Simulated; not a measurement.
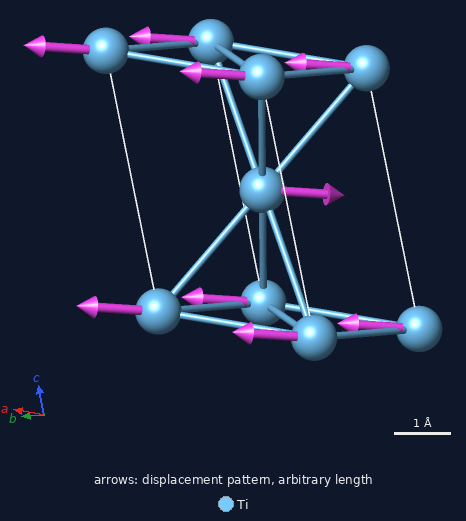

Lattice vibrations of solid Ti, at the zone centre of a doubled cell. The levels lie at 100 (×2), 176 cm⁻¹. One mode is drawn. Displacements are drawn as pink arrows; their common scale and sign are arbitrary. Style: ball-and-stick. Shown: the cell of the calculation, from a free direction.

Theory: DFT r2SCAN, scalar-relativistic, plane waves, PAW. Set-up: plane-wave cutoff 500 eV; k-point mesh 18 × 18 × 20; occupations gaussian; smearing width 0.15 eV; no spin polarisation.

Q: Which of these frequencies is the drawn mode's?

A: The level at 100 cm⁻¹. This is a doubly degenerate mode (one member of the set is drawn), the lowest level (the three translations aside). All motion is along [1 1 0] of the drawn cell; atoms of one kind move against one another, with no net shift of their sublattice. It changes sign from one half of the doubled cell to the other: it belongs to the zone boundary, q = (0, 0, 1/2) in the reciprocal vectors of the undoubled cell.

Timing: the r2SCAN phonon run behind this took 2.5 min of wall time on 2 threads of Intel Xeon 6975P-C (Granite Rapids), with a peak memory of 3.1 GiB. The host was shared with other jobs. The program was a development build.
